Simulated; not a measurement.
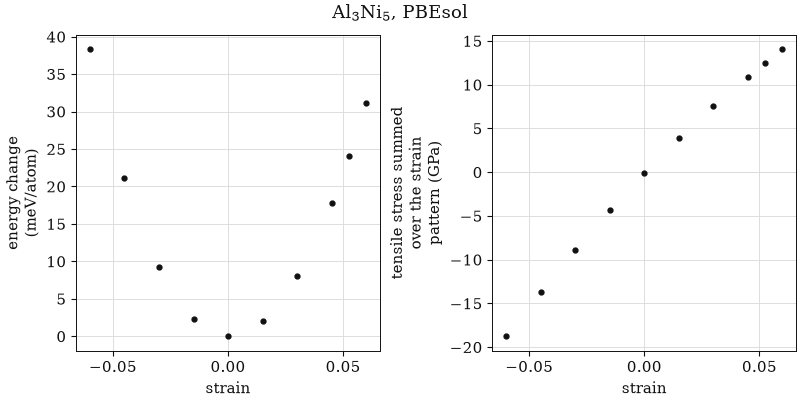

Figure. Energy change and tensile stress summed over the strain pattern against strain for Al₃Ni₅, space group Cmmm (No. 65).

The energy rises on both sides of the starting structure, which is therefore the lowest of these points. The energy change is 38.29 meV/atom at strain −0.0600 and 31.08 meV/atom at 0.0600; the lowest computed point is at strain 0.0000 (0.00 meV/atom), in a single well. The tensile stress summed over the strain pattern rises from −18.8 GPa at strain −0.0600 to 14.0 GPa at 0.0600, and changes sign near 0.000. The slope of stress against strain at the start, which at zero pressure is the clamped-ion constant C22, is 273 GPa.

How it was computed, with an electronic-structure code: homogeneous strain of a crystal along one Voigt pattern with engineering shear, fractional coordinates fixed, by plane-wave density functional theory with PAW datasets, free energies less that of the undisturbed cell; scalar-relativistic. Level: PBEsol, no spin polarisation.

wave cutoff 420 eV; k mesh 8×8×10; occupations Gaussian; smearing width 0.15 eV; k shift (0, 0, 0) (mesh steps); start relaxed; strain pattern (0, 1, 0, 0, 0, 0) (xx yy zz yz xz xy with engineering shear).

The given structure:
```xyz
8
Lattice="3.2933 -3.6919 0.0000 3.2933 3.6919 0.0000 0.0000 0.0000 3.7204" Properties=species:S:1:pos:R:3 pbc="T T T"
Al    3.2933    0.0000    0.0000
Al    3.2933   -2.0652    1.8602
Al    3.2933    2.0652    1.8602
Ni    0.0000    0.0000    0.0000
Ni    1.6467    1.8460    0.0000
Ni    1.6467   -1.8460    0.0000
Ni    1.8195    0.0000    1.8602
Ni    4.7672    0.0000    1.8602
```

Note: no spin polarisation, a magnetic state may lie lower.

Run times: 10 of the runs behind this (PBEsol single point; inputs of 8 atoms) took 39 to 56 s of wall time each (median 44 s), on 2 threads of Intel Xeon at 2.5 GHz (Skylake/Cascade Lake). Launch command: `dft run input.yaml --threads 2 --pin off --max-ram 5120MiB --backend cpu --events-out ev --progress --plain --runs-dir out`. The hosts were shared with other jobs. The program was a development build.
